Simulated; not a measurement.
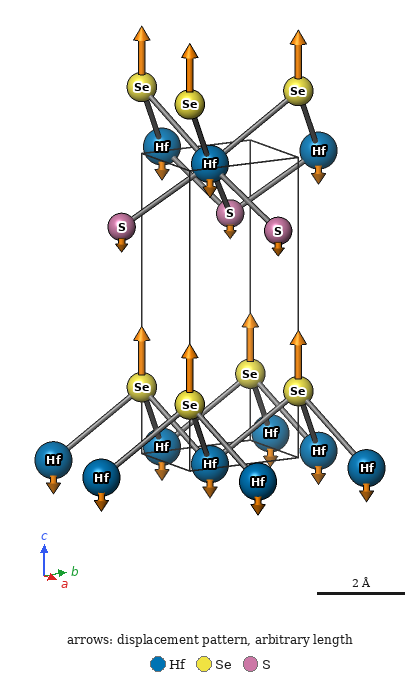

One vibrational mode of crystalline HfSeS at the zone centre. The orange arrows are the displacements of the atoms (eigenvector over the root of the mass), of arbitrary overall length and sign. A ball-and-stick model of the cell of the calculation, seen slightly off an axis.

All numbers below come from DFT PBE, scalar-relativistic, plane waves, PAW. Set-up: plane-wave cutoff 420 eV; k-point mesh 12 × 12 × 4; occupations fixed; no spin polarisation.

Frequencies are those without the non-analytic (LO–TO) term.

What mode is this, and where does it lie in the spectrum?

This is the A₁ mode at 212 cm⁻¹, optical level 2 of 4, counted from below, infrared- and Raman-active by symmetry. The Se sublattice moves against the Hf and S sublattices, along c; the kinetic energy is shared as Se 73 %, Hf 25 %, S 2 %. Its infrared intensity is 0.12 (D/Å)²/amu.

Timing: the PBE phonon run behind this took 8.8 min of wall time on one thread of Intel Xeon Platinum 8488C (Sapphire Rapids), with a peak memory of 2.2 GiB. The host was shared with other jobs. The program was a development build.
